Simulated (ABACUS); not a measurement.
# Li: band-structure run (part 1 of 2)

- system: Li (1 atom in the cell)
- method: Kohn-Sham DFT of a periodic cell, SCAN, SG15 ONCV 1.2 PBE, no spin polarisation (ABACUS 3.10.1)

The structure derives from an entry of the Crystallography Open Database.

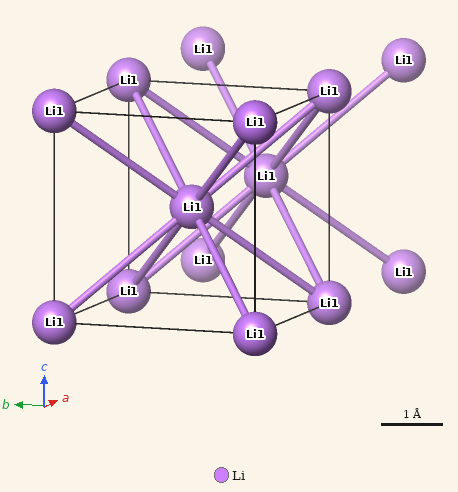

*The structure as given in the input (ball-and-stick view of the cell 2 times as large as that of the calculation, set on its symmetry axes, repeated 2 × 1 × 1, seen at an oblique angle; atoms are numbered from 1 in the order of the input).*

Near neighbours in the crystal (not all of them lie inside the picture): Li has 8 Li at 3.04 Å.

**The input**
```
INPUT_PARAMETERS
suffix              Li
calculation         scf
basis_type          lcao
pseudo_dir          ./
orbital_dir         ./
symmetry            1
dft_functional      scan
ecutwfc             100
pseudo_rcut         10
nspin               1
nbands              6
ks_solver           genelpa
smearing_method     fd
smearing_sigma      0.00367493
scf_thr             1e-07
scf_nmax            100
mixing_type         broyden
mixing_beta         0.7
cal_force           1
cal_stress          1
mixing_tau          1
out_mul             1
out_chg             1
out_pot             2
out_elf             1
```

**File STRU**
```
ATOMIC_SPECIES
Li 6.9400 Li_ONCV_PBE-1.2.upf

NUMERICAL_ORBITAL
Li_confined-atom_8au_3s1p.orb

LATTICE_CONSTANT
5.7431478281

LATTICE_VECTORS
-0.5773502692 0.5773502692 0.5773502692
0.5773502692 -0.5773502692 0.5773502692
0.5773502692 0.5773502692 -0.5773502692

ATOMIC_POSITIONS
Cartesian

Li
0.0
1
0.0000000000 0.0000000000 0.0000000000 1 1 1
```

**File KPT**
```
K_POINTS
0
Gamma
8 8 8 0 0 0
```

Run on 4 threads of AMD EPYC (Zen 4), 16 GiB of memory available, shared host.

Command:
```bash
OMP_NUM_THREADS=1 mpirun -np 4 abacus > log
```

**Log**
```
ABACUS v3.10.1

               Atomic-orbital Based Ab-initio Computation at UStc

 ------------------------------------------------------------------------------------

 READING GENERAL INFORMATION
                           global_out_dir = OUT.Li/
                           global_in_card = INPUT
                               pseudo_dir = ./
                              orbital_dir = ./
                                    DSIZE = 4
                                    GSIZE = 1

 READING UNITCELL INFORMATION
                                    ntype = 1
                  lattice constant (Bohr) = 5.74315
              lattice constant (Angstrom) = 3.03914

 READING ATOM TYPE 1
                               atom label = Li
                      L=0, number of zeta = 3
                      L=1, number of zeta = 1
             number of atom for this type = 1

                        TOTAL ATOM NUMBER = 1
CARTESIAN COORDINATES ( UNIT =       5.743147828100 Bohr ).
    atom                   x                   y                   z     mag                  vx                  vy                  vz
tauc_Li1            0.0000000000        0.0000000000        0.0000000000  0.0000        0.0000000000        0.0000000000        0.0000000000

                          Volume (Bohr^3) = 145.824
                             Volume (A^3) = 21.6088

 Lattice vectors: (Cartesian coordinate: in unit of a_0)
             -0.57735            +0.57735            +0.57735
             +0.57735            -0.57735            +0.57735
             +0.57735            +0.57735            -0.57735
 Reciprocal vectors: (Cartesian coordinate: in unit of 2 pi/a_0)
                   +0           +0.866025           +0.866025
            +0.866025                  +0           +0.866025
            +0.866025           +0.866025                  +0
 The esolver type has been set to : ksdft_lcao

                PAO radial cut off (Bohr) = 10

 Read in pseudopotential file is Li_ONCV_PBE-1.2.upf
                     pseudopotential type = NC
          exchange-correlation functional = PBE
                 nonlocal core correction = 0
                        valence electrons = 3
                                     lmax = 1
                           number of zeta = 0
                     number of projectors = 4
                           L of projector = 0
                           L of projector = 0
                           L of projector = 1
                           L of projector = 1
 XC functional updated to : scan
          exchange-correlation functional = SCAN
     initial pseudo atomic orbital number = 0

 SETUP THE ELECTRONS NUMBER
            electron number of element Li = 3
      total electron number of element Li = 3
            AUTOSET number of electrons:  = 3
                           occupied bands = 2
                                   NLOCAL = 6
                                   NBANDS = 6
                                   NBANDS = 6
                                   NLOCAL = 6

%%%%%%%%%%%%%%%%%%%%%%%%%%%%%%%%%%%%%%%%%%%%%%%%%%%%%%%%%%%%%%%%%%%%%%%%%%%%%%%%%%%%%%%%%%%%%%%%%%%%%%%%%%
 Warning: the number of valence electrons in pseudopotential > 1 for Li: [He] 2s1
 Pseudopotentials with additional electrons can yield (more) accurate outcomes, but may be less efficient.
 If you're confident that your chosen pseudopotential is appropriate, you can safely ignore this warning.
%%%%%%%%%%%%%%%%%%%%%%%%%%%%%%%%%%%%%%%%%%%%%%%%%%%%%%%%%%%%%%%%%%%%%%%%%%%%%%%%%%%%%%%%%%%%%%%%%%%%%%%%%%

 SETUP THE PLANE WAVE BASIS
 energy cutoff for charge/potential (unit:Ry) = 400
            fft grid for charge/potential = [ 40, 40, 40 ]
                        fft grid division = [ 5, 5, 5 ]
        big fft grid for charge/potential = [ 8, 8, 8 ]
                                     nbxx = 128
                                     nrxx = 16000

 SETUP PLANE WAVES FOR CHARGE/POTENTIAL
                    number of plane waves = 19477
                         number of sticks = 981

 PARALLEL PW FOR CHARGE/POTENTIAL
     PROC   COLUMNS(POT)             PW
        1            245           4869
        2            245           4869
        3            246           4870
        4            245           4869
 --------------- sum -------------------
        4            981          19477
                            number of |g| = 202
                                  max |g| = 331.5
                                  min |g| = 1.5

----------- Double Check Mixing Parameters Begin ------------
mixing_type: broyden
mixing_beta: 0.7
mixing_gg0: 1
mixing_gg0_min: 0.1
mixing_ndim: 8
----------- Double Check Mixing Parameters End ------------

 LATTICE VECTORS: (CARTESIAN COORDINATE: IN UNIT OF A0)
             -0.57735            +0.57735            +0.57735
             +0.57735            -0.57735            +0.57735
             +0.57735            +0.57735            -0.57735
                       right hand lattice = 1
                                   NORM_A = 1
                                   NORM_B = 1
                                   NORM_C = 1
                           ALPHA (DEGREE) = 109.471
                           BETA  (DEGREE) = 109.471
                           GAMMA (DEGREE) = 109.471

 The lattice vectors have been changed (STRU_SIMPLE.cif)

(for optimal symmetric configuration:)
                             BRAVAIS TYPE = 2
                     BRAVAIS LATTICE NAME = 02. Cubic I (body-centered)
                                    ibrav = 2
                                    IBRAV = 2
                                  BRAVAIS = BODY CENTERED CUBIC
                       LATTICE CONSTANT A = 1.1547
Original cell was already a primitive cell.
                        ROTATION MATRICES = 48
              PURE POINT GROUP OPERATIONS = 48
                   SPACE GROUP OPERATIONS = 48
                              POINT GROUP = O_h
               POINT GROUP IN SPACE GROUP = O_h

 SETUP K-POINTS
                                    nspin = 1
                   Input type of k points = Monkhorst-Pack(Gamma)
                                   nkstot = 512
                       right hand lattice = 1
(for reciprocal lattice: )
                             BRAVAIS TYPE = 3
                     BRAVAIS LATTICE NAME = 03. Cubic F (face-centered)
                                    ibrav = 3
                       right hand lattice = 1
(for k-lattice: )
                             BRAVAIS TYPE = 3
                     BRAVAIS LATTICE NAME = 03. Cubic F (face-centered)
                                    ibrav = 3
                       right hand lattice = 1
                        ROTATION MATRICES = 48
                               nkstot_ibz = 29
K-POINTS REDUCTION ACCORDING TO SYMMETRY
     IBZ    DIRECT_X    DIRECT_Y    DIRECT_Z  WEIGHT  ibz2bz
       1  0.00000000  0.00000000  0.00000000  0.0020       0
       2 -0.12500000  0.12500000  0.00000000  0.0234       1
       3 -0.25000000  0.25000000  0.00000000  0.0234       2
       4 -0.37500000  0.37500000  0.00000000  0.0234       3
       5  0.50000000  0.50000000  0.00000000  0.0117       4
       6 -0.25000000  0.12500000  0.12500000  0.0469       9
       7 -0.12500000  0.37500000 -0.25000000  0.0938      10
       8  0.50000000  0.37500000  0.12500000  0.0938      11
       9  0.50000000  0.25000000  0.25000000  0.0469      18
      10  0.37500000  0.37500000  0.25000000  0.0469      19
      11 -0.12500000  0.37500000 -0.12500000  0.0156      73
      12  0.50000000  0.25000000  0.12500000  0.0469      74
      13  0.37500000  0.37500000  0.12500000  0.0234      75
      14 -0.12500000  0.12500000  0.12500000  0.0117      79
      15  0.37500000  0.25000000  0.25000000  0.0469      82
      16 -0.25000000  0.12500000  0.25000000  0.0469      86
      17 -0.37500000  0.37500000  0.12500000  0.0469      93
      18 -0.37500000  0.25000000  0.25000000  0.0469      94
      19  0.50000000  0.50000000  0.12500000  0.0234     100
      20  0.50000000  0.37500000  0.25000000  0.0938     101
      21  0.37500000  0.37500000  0.37500000  0.0156     109
      22  0.25000000  0.25000000  0.25000000  0.0039     146
      23  0.25000000  0.25000000 -0.25000000  0.0117     150
      24 -0.37500000  0.37500000  0.25000000  0.0469     157
      25  0.50000000  0.50000000  0.25000000  0.0234     164
      26  0.50000000  0.37500000  0.37500000  0.0469     165
      27 -0.37500000  0.37500000  0.37500000  0.0117     221
      28  0.50000000  0.50000000  0.37500000  0.0234     228
      29  0.50000000  0.50000000  0.50000000  0.0020     292

                               nkstot now = 29
[... K-POINTS DIRECT COORDINATES: 29 rows ...]

           k-point number in this process = 29
       minimum distributed K point number = 29
[... stars of the k points ...]

[... K-POINTS CARTESIAN COORDINATES: 29 rows ...]

[... K-POINTS DIRECT COORDINATES: 29 rows ...]

 SETUP PLANE WAVES FOR WAVE FUNCTIONS
     energy cutoff for wavefunc (unit:Ry) = 100
              fft grid for wave functions = [ 40, 40, 40 ]
                    number of plane waves = 3925
                         number of sticks = 337

 PARALLEL PW FOR WAVE FUNCTIONS
     PROC   COLUMNS(POT)             PW
        1             84            981
        2             84            981
        3             84            982
        4             85            981
 --------------- sum -------------------
        4            337           3925

 SET NONLOCAL PSEUDOPOTENTIAL PROJECTORS
 max number of nonlocal projetors among all species is 4

 -------------------------------------------
 SELF-CONSISTENT
 -------------------------------------------

 SETUP SEARCHING RADIUS FOR PROGRAM TO SEARCH ADJACENT ATOMS
                  longest orb rcut (Bohr) = 8
   longest nonlocal projector rcut (Bohr) = 1.78
                     search radius (Bohr) = 19.6
              searching radius is (Bohr)) = 19.6
         searching radius unit is (Bohr)) = 5.74
                         PeriodicBoundary = 1
                        Radius(unit:lat0) = 3.41
                                   glayer = [ 6, 6, 6 ]
                             glayer_minus = [ 5, 5, 5 ]

Find the coordinate range of the input atom(unit:lat0).
                                  min_tau = [ -8.66, -8.66, -8.66 ]
                                  max_tau = [ 8.66, 8.66, 8.66 ]
                                BoxNumber = [ 11, 11, 11 ]

 SETUP EXTENDED REAL SPACE GRID FOR GRID INTEGRATION
                          real space grid = [ 40, 40, 40 ]
                 big cell numbers in grid = [ 8, 8, 8 ]
             meshcell numbers in big cell = [ 5, 5, 5 ]
                        extended fft grid = [ 14, 14, 14 ]
                dimension of extened grid = [ 37, 37, 37 ]
                            UnitCellTotal = 125
              Atom number in sub-FFT-grid = 1
    Local orbitals number in sub-FFT-grid = 6
                                ParaV.nnr = 1341
                                 init_chg = atomic

 LCAO ALGORITHM --------------- ION=   1  ELEC=   1--------------------------------

 Density error is 0.0557413409774
----------------------------------------------------------
     Energy           Rydberg                 eV
----------------------------------------------------------
 E_KohnSham     -14.2411924369       -193.7613634570
 E_Harris       -14.3971276001       -195.8829701939
 E_Fermi        0.0731621474         0.9954220827
```
